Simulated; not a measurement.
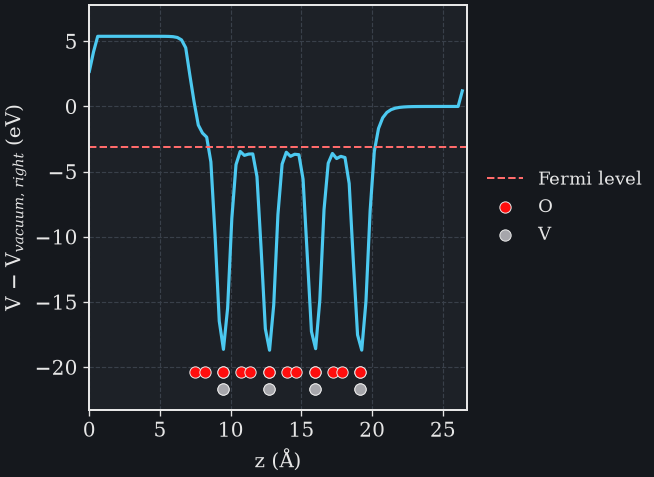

Plane-averaged electrostatic potential energy of an electron across the slab; circles at the bottom mark the heights of the atoms.

This input was run:

```
crystal:
  lattice:
    - [2.838334267, 0.0, 0.0]
    - [0.0, 6.4819180023, 0.0]
    - [0.0, 0.0, 26.6697659249]
  atoms:
    - { symbol: O, position: [0.0, 0.500080641, 0.2812173163] }
    - { symbol: O, position: [0.0, 0.9996465578, 0.3055232156] }
    - { symbol: O, position: [0.5, 0.2997316617, 0.3540929585] }
    - { symbol: V, position: [0.0, 0.4997271988, 0.3541371547], spin: 0.92 }
    - { symbol: V, position: [0.5, 0.9997271988, 0.3541371547], spin: 0.92 }
    - { symbol: O, position: [0.5, 0.6997227359, 0.354181351] }
    - { symbol: O, position: [0.0, 0.9998078397, 0.4027510939] }
    - { symbol: O, position: [0.0, 0.4993737566, 0.4270569932] }
    - { symbol: O, position: [0.5, 0.7994588604, 0.475626736] }
    - { symbol: V, position: [0.0, 0.9994543975, 0.4756709323], spin: 0.92 }
    - { symbol: V, position: [0.5, 0.4994543975, 0.4756709323], spin: 0.92 }
    - { symbol: O, position: [0.5, 0.1994499346, 0.4757151286] }
    - { symbol: O, position: [0.0, 0.4995350385, 0.5242848714] }
    - { symbol: O, position: [0.0, 0.9991009553, 0.5485907707] }
    - { symbol: O, position: [0.5, 0.2991860592, 0.5971605136] }
    - { symbol: V, position: [0.0, 0.4991815963, 0.5972047099], spin: 0.92 }
    - { symbol: V, position: [0.5, 0.9991815963, 0.5972047099], spin: 0.92 }
    - { symbol: O, position: [0.5, 0.6991771334, 0.5972489061] }
    - { symbol: O, position: [0.0, 0.9992622372, 0.645818649] }
    - { symbol: O, position: [0.0, 0.4988281541, 0.6701245483] }
    - { symbol: O, position: [0.5, 0.7989132579, 0.7186942912] }
    - { symbol: V, position: [0.0, 0.998908795, 0.7187384874], spin: 0.92 }
    - { symbol: V, position: [0.5, 0.498908795, 0.7187384874], spin: 0.92 }
    - { symbol: O, position: [0.5, 0.1989043321, 0.7187826837] }
basis:
  ecutwfc: 420
kpoints:
  mp_grid: { grid: [12, 6, 1] }
hamiltonian:
  xc: pbe
scf:
  occupations: { method: gaussian, width: 0.1 }
output:
  forces: true
  stress: true
  eigenvalues: true
  populations: true
magnetization:
  spin_polarized: true
efield:
  axis: 3
  dipole_correction: true
  ramp_width: 0.04
```

Command:
```bash
dft run input.yaml --threads 2 --pin off --max-ram 5120MiB --backend cpu --events-out ev --progress --plain --runs-dir out
```

### What is the work function?

The work function is 3.09 eV at the right face and 8.47 eV at the left.

### Do the two faces differ, and what does that say about the slab's dipole?

The vacuum level is 5.38 eV higher at the left than at the right, so the slab carries a dipole along its normal; the ramp in the vacuum, at or near the edge of the plot, is the dipole correction that keeps each side flat.

### How thick are slab and vacuum?

The outermost atoms are 11.7 Å apart, which leaves 15.0 Å of vacuum in a cell 26.7 Å high.

The atoms aren't at rest in this cell (largest force 6.1 eV/Å), so the relaxed material can differ.

Cost: the PBE single point behind this (24 atoms in its input) took 4.4 min on 2 threads of Intel Xeon 6975P-C (Granite Rapids), with a peak memory of 2.7 GiB. The host was shared, and the program was a development build.
